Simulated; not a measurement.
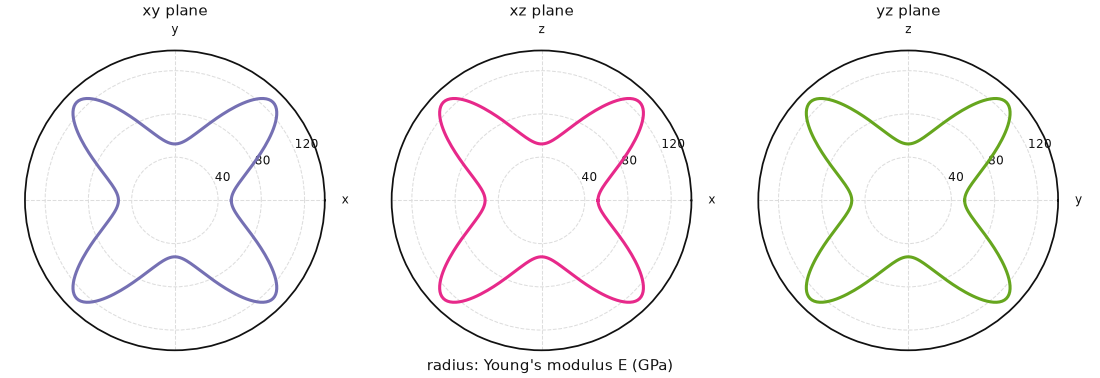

Plotted: Young's modulus as a function of direction in the xy, xz and yz planes for AlCu₃, space group Pm-3m (No. 221).

Cell as given: a = 3.642 Å, b = 3.642 Å, c = 3.642 Å, α = 90.00°, β = 90.00°, γ = 90.00°; 4 atoms.

How it was computed, with an electronic-structure code: elastic stress-strain coefficients at zero temperature from small strains of the given cell, Voigt order xx yy zz yz xz xy, Cartesian axes of the cell vectors; plane waves with PAW datasets, Γ-centred k mesh. Level: r2SCAN, no spin polarisation.

| setting | value |
| --- | --- |
| wave cutoff | 500 eV |
| k mesh | 12×12×12 |
| occupations | Fermi–Dirac |
| smearing width | 0.15 eV |
| ions | relaxed |
| strain amplitude | 0.005 |

This calculation gives: bulk modulus 150.9 GPa, shear modulus 52.2 GPa, least Young's modulus over all directions 52.2 GPa and largest 250.1 GPa.

Now the level changes from r2SCAN to LDA, and the cell is that level's own (11.56 against 12.08 Å³/atom). The second calculation uses wave cutoff 420.0 eV. Predict the effect.

The bulk modulus rises from 150.9 to 167.1 GPa (+11 %), the shear modulus rises from 52.2 to 57.8 GPa (+11 %), the least Young's modulus over all directions rises from 52.2 to 67.5 GPa (+29 %) and the largest rises from 250.1 to 258.2 GPa (+3.2 %).

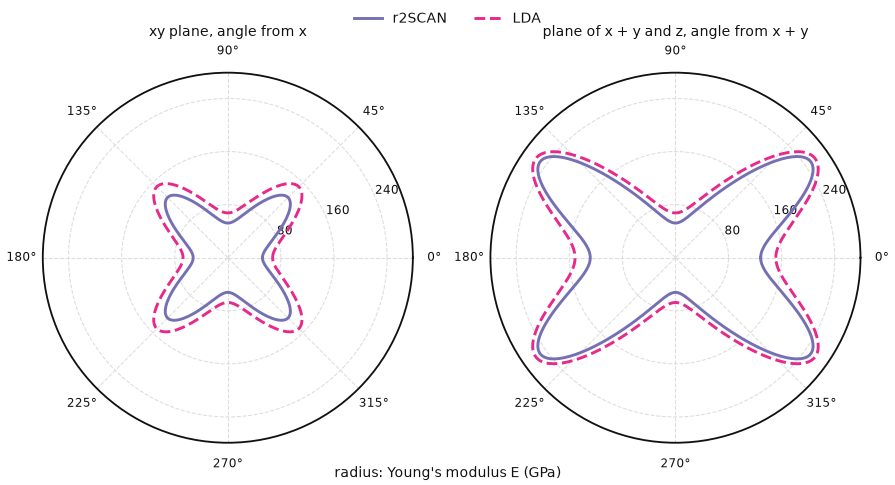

The two results together.

For both, limits of the calculation: metal sensitive to the k mesh.

Wall times with 4 atoms in the input: LDA elastic-constant run, 79 s; r2SCAN elastic-constant run, 3.5 min. They ran on one thread of Intel Xeon Platinum 8488C (Sapphire Rapids). Launch command: `dft run input.yaml --threads 1 --pin off --max-ram 3072MiB --backend cpu --events-out ev --progress --plain --runs-dir out`. This isn't a like-for-like benchmark. The hosts were shared with other jobs. The program was a development build.
